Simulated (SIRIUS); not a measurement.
# A series of single points on Li2O

System: Li2O (Fm-3m, 3 atoms in the cell).
Method: Kohn-Sham DFT of a periodic cell, PBEsol, dojo-sr-pbesol-0.4.1-standard, no spin polarisation (SIRIUS 7.12.0).

The 7 runs differ only in the geometry, by an even scaling of the cell at fixed fractional positions. The structure derives from a Materials Project entry.

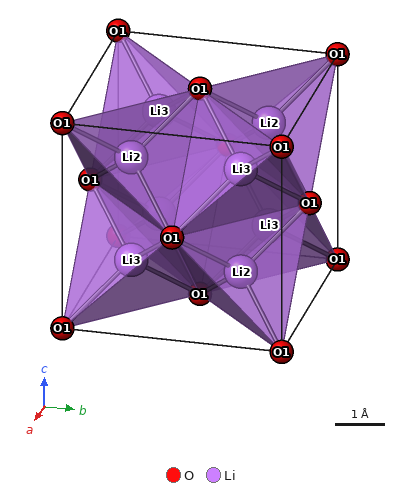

Figure 1. The structure of run 4 (polyhedral view of the cell 4 times as large as that of the calculation, set on its symmetry axes, seen at an oblique angle; polyhedra are completed across the faces of the cell; atoms are numbered from 1 in the order of the input).

### Input of run 4
```
{
  "control": {
    "processing_unit": "cpu",
    "verbosity": 2,
    "num_bands_to_print": 13,
    "print_forces": true,
    "print_stress": true
  },
  "parameters": {
    "electronic_structure_method": "pseudopotential",
    "xc_functionals": ["XC_GGA_X_PBE_SOL", "XC_GGA_C_PBE_SOL"],
    "gk_cutoff": 9.2,
    "pw_cutoff": 18.4,
    "ngridk": [10, 10, 10],
    "shiftk": [0, 0, 0],
    "smearing": "fermi_dirac",
    "smearing_width": 0.0018374661,
    "num_bands": 13,
    "num_mag_dims": 0,
    "num_dft_iter": 100,
    "energy_tol": 1e-08,
    "density_tol": 1e-06
  },
  "iterative_solver": {
    "type": "davidson",
    "min_tolerance": 1e-10
  },
  "mixer": {
    "type": "anderson",
    "beta": 0.7,
    "max_history": 8
  },
  "settings": {
    "tol_ne": 1e-10,
    "pseudo_grid_cutoff": 6.5
  },
  "unit_cell": {
    "lattice_vectors": [
      [0.0, 4.397117513676, 4.397117513676],
      [4.397117513676, 0.0, 4.397117513676],
      [4.397117513676, 4.397117513676, 0.0]
    ],
    "atom_coordinate_units": "lattice",
    "atom_types": ["O", "Li"],
    "atom_files": {
      "O": "O.json",
      "Li": "Li.json"
    },
    "atoms": {
      "O": [
        [0.0, 0.0, 0.0]
      ],
      "Li": [
        [0.25, 0.25, 0.25],
        [0.75, 0.75, 0.75]
      ]
    }
  }
}
```

Command:
```bash
upf_to_json O.upf
upf_to_json Li.upf
OMP_NUM_THREADS=1 sirius.scf --input=sirius.json --output=out.json --task=0
```

Run 3 differs from it as follows:
```diff
-      [0.0, 4.397117513676, 4.397117513676],
-      [4.397117513676, 0.0, 4.397117513676],
-      [4.397117513676, 4.397117513676, 0.0]
+      [0.0, 4.367605768691, 4.367605768691],
+      [4.367605768691, 0.0, 4.367605768691],
+      [4.367605768691, 4.367605768691, 0.0]
```

### Results, with one run withheld

| run | volume per atom (Å³) | free energy per atom, from the lowest run given (meV) | pressure (GPa) | gap on the mesh (eV) |
| --- | --- | --- | --- | --- |
| 1 | 7.895 | 0.13 | 0.99 | 4.93 |
| 2 | 8.063 | 0.00 | −0.77 | 4.89 |
| 3 | 8.231 | ? | ? | ? |
| 4 | 8.399 | 4.86 | −3.81 | 4.81 |
| 5 | 8.567 | 9.52 | −5.11 | 4.77 |
| 6 | 8.735 | 15.47 | −6.28 | 4.73 |
| 7 | 8.903 | 22.59 | −7.34 | 4.61 |

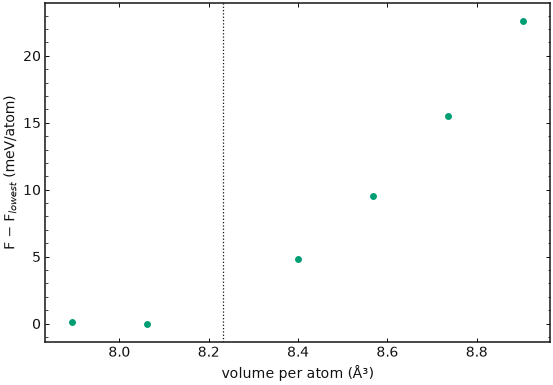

Figure 2. Free energy per atom of the runs given; the dotted line marks run 3.

What should run 3 give?

A cubic polynomial in V^(−2/3) (the Birch–Murnaghan form), fitted to the 6 runs given, misses them by under 0.01 meV per atom. With x = V^(−2/3) − 0.24172 Å⁻², it reads F = 5.2334 − 1273.9 x + 75129 x² − 6677.6 x³ (meV per atom). At run 3 it gives 1.64 meV per atom, and the run itself gives 1.63. The slope of the fit gives a pressure −dF/dV of −2.34 GPa there, and the run prints −2.37 GPa. The fit has its minimum at 7.990 Å³ per atom, where V d²F/dV² gives 83.6 GPa: the bulk modulus at this level, since symmetry fixes the shape and the positions. The gap on the mesh goes, without turning, from 4.93 eV in run 1 to 4.61 eV in run 7; run 3 has 4.85 eV. These are gaps of this functional on this mesh, which can miss the band edges; they aren't the measured gap.

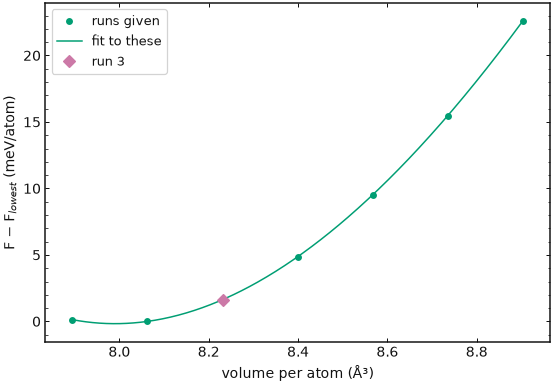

Figure 3. The fit and the withheld run.

### Some lines of the output (run 3)
```
[...]
[find] Total energy                   :     -30.91788121 (Ha),     -61.83576243 (Ry)
[find] Free energy (E-TS)             :     -30.91788121 (Ha),     -61.83576243 (Ry)
[find] band gap (eV)                  :       4.84709256
[find] Efermi                         :       0.15230042
[find] Total energy                   :     -30.91788122 (Ha),     -61.83576243 (Ry)
[find] Free energy (E-TS)             :     -30.91788122 (Ha),     -61.83576243 (Ry)
[find] band gap (eV)                  :       4.84732613
[find] Efermi                         :       0.20889660
[find] band gap (eV)                  :       4.84728120
[find] Efermi                         :       0.20889493
[find] band gap (eV)                  :       4.84729870
[find] Efermi                         :       0.20889453
[find] band gap (eV)                  :       4.84730658
[find] Efermi                         :       0.20889452
```

Run times: 7 timed runs behind this (PBEsol single point; inputs of 3 atoms) needed 23 to 29 s of wall time each (median 26 s), on one thread of AMD EPYC 7R43 (Zen 3). The hosts were shared with other jobs, which can slow a run.
